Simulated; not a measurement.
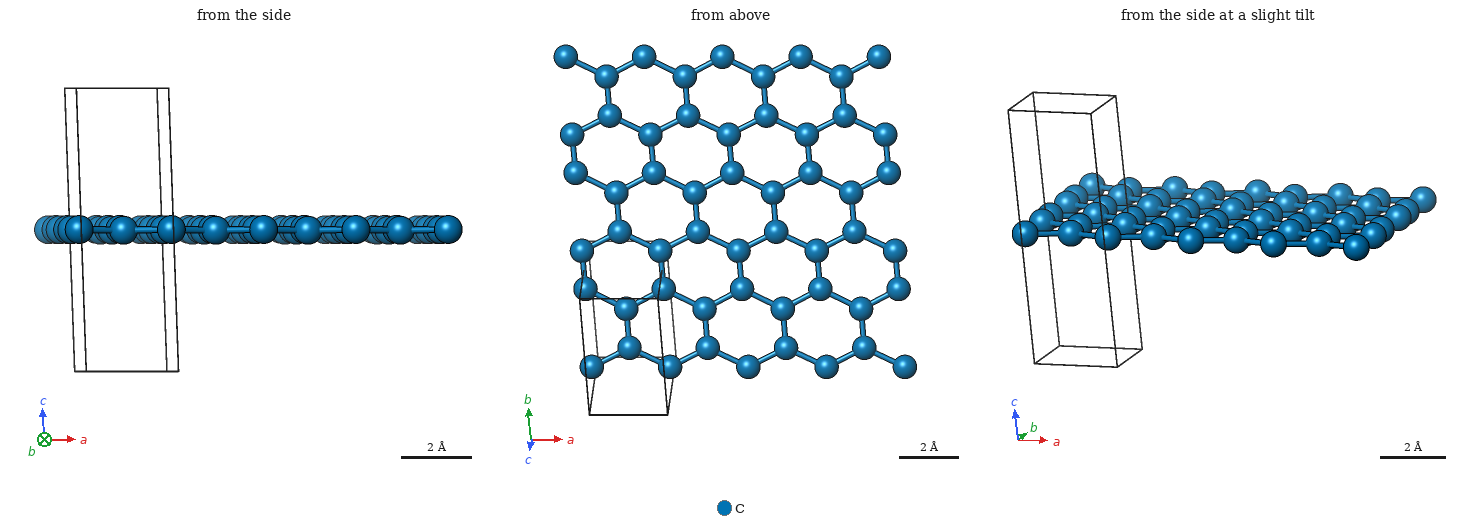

A ball-and-stick picture of a periodic sheet, seen from the side, from above and from the side at a slight tilt. The surface normal points up in side views; the box is the simulation cell. 4×3 cells are drawn in the plane, with atoms at the edges repeated.

The cell holds 4 C.

Question: What height do the atoms span?

Answer: About 0.0 Å from the lowest to the highest atom, with about 8 Å of vacuum to the next image.

Question: What is bonded to what?

Answer: C is linked to three C in a distorted trigonal planar arrangement at about 1.3 to 1.5 Å. The bonds build C layers parallel to the surface.

The initial geometry was a structure listed in the Materials Project. The cell was then strained or its atoms displaced on purpose. The program was used for an electronic-structure calculation on it.

At this level of theory the run's own cell isn't at rest (force components up to 3.7 eV/Å), so its distances can differ from those at equilibrium, the more so the softer the solid.

Run time: the LDA single point behind this (4 atoms in its input) took 21 s of wall time on 2 threads of AMD EPYC 9R45 (Zen 5), with a peak memory of 1.8 GiB. The host was shared with other jobs. The program was a development build.
